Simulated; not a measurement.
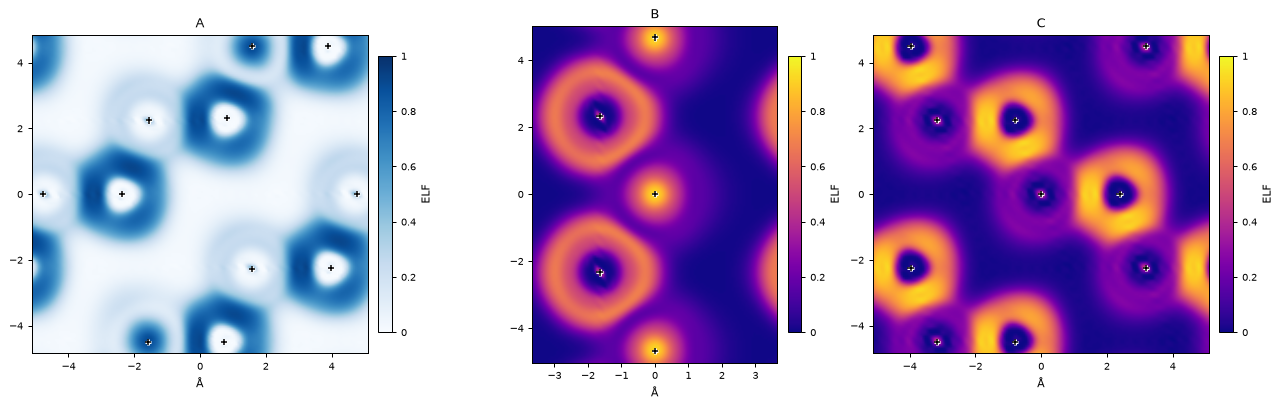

The electron localisation function of 3 systems, each on a plane through atoms (crosses mark nuclei in the plane).

Theory: DFT PBE, scalar-relativistic, plane waves, PAW.

System 1: GaP, the (100) plane of the calculation cell. Space group F-43m; a cell that goes back to a database of computed crystals (as listed there, or changed since), not necessarily the ambient phase.

```cif
data_structure
_symmetry_space_group_name_H-M 'P 1'
_symmetry_Int_Tables_number 1
_cell_length_a 9.5351
_cell_length_b 9.5351
_cell_length_c 9.5351
_cell_angle_alpha 109.471
_cell_angle_beta 109.471
_cell_angle_gamma 109.471
_cell_volume 667.36
loop_
_atom_site_label
_atom_site_type_symbol
_atom_site_fract_x
_atom_site_fract_y
_atom_site_fract_z
_atom_site_occupancy
Ga1 Ga 0.00000 0.25000 0.75000 1
Ga2 Ga 0.75000 0.25000 0.00000 1
Ga3 Ga 0.50000 0.25000 0.25000 1
Ga4 Ga 0.25000 0.00000 0.75000 1
Ga5 Ga 0.25000 0.25000 0.50000 1
Ga6 Ga 0.00000 0.00000 0.00000 1
Ga7 Ga 0.75000 0.00000 0.25000 1
Ga8 Ga 0.50000 0.75000 0.75000 1
Ga9 Ga 0.50000 0.00000 0.50000 1
Ga10 Ga 0.25000 0.75000 0.00000 1
Ga11 Ga 0.00000 0.75000 0.25000 1
Ga12 Ga 0.75000 0.50000 0.75000 1
Ga13 Ga 0.75000 0.75000 0.50000 1
Ga14 Ga 0.50000 0.50000 0.00000 1
Ga15 Ga 0.25000 0.50000 0.25000 1
Ga16 Ga 0.00000 0.50000 0.50000 1
P1 P 0.00000 0.50000 0.75000 1
P2 P 0.75000 0.50000 0.00000 1
P3 P 0.50000 0.50000 0.25000 1
P4 P 0.25000 0.25000 0.75000 1
P5 P 0.25000 0.50000 0.50000 1
P6 P 0.00000 0.25000 0.00000 1
P7 P 0.75000 0.25000 0.25000 1
P8 P 0.50000 0.00000 0.75000 1
P9 P 0.50000 0.25000 0.50000 1
P10 P 0.25000 0.00000 0.00000 1
P11 P 0.00000 0.00000 0.25000 1
P12 P 0.75000 0.75000 0.75000 1
P13 P 0.75000 0.00000 0.50000 1
P14 P 0.50000 0.75000 0.00000 1
P15 P 0.25000 0.75000 0.25000 1
P16 P 0.00000 0.75000 0.50000 1
```

System 2: Ga$_{15}$FeP$_{16}$ (cell charge −1, with a compensating background) (cell with a defect), the (101̄) plane of the calculation cell. Spin-polarised.

System 3: CdTe, the (011) plane of the conventional cell. Space group F-43m.

**Which map belongs to which system?**

Panel A is system 2, Ga$_{15}$FeP$_{16}$: the plane holds Fe, Ga and P. Fe–P (2.31 Å): the ELF peaks at about 0.90 in the valence shell of P, 0.7 Å from its nucleus, and is about 0.60 at the midpoint. Panel B is system 3, CdTe: the plane holds Cd and Te. Cd–Te (2.87 Å): the ELF is about 0.50 at the midpoint and 0.15 at its lowest between the atoms. Panel C is system 1, GaP: the plane holds Ga and P. Ga–P (2.38 Å): the ELF peaks at about 0.95 in the valence shell of P, 0.7 Å from its nucleus, and is about 0.75 at the midpoint.

Wall time of the runs: PBE single point (2 runs, 2 to 32 atoms), 4.4 to 14 s each on 2 to 4 threads; PBE relaxation (32 atoms), 2.5 min on 4 threads. They ran on Arm Neoverse V1 or Intel Xeon Platinum 8259CL (Skylake/Cascade Lake). Launch command of the longest: `dft run input.yaml --threads 4 --pin off --max-ram 10240MiB --backend cpu --events-out ev --progress --plain --runs-dir out`. This isn't a like-for-like benchmark. The hosts were shared with other jobs. The program was a development build.
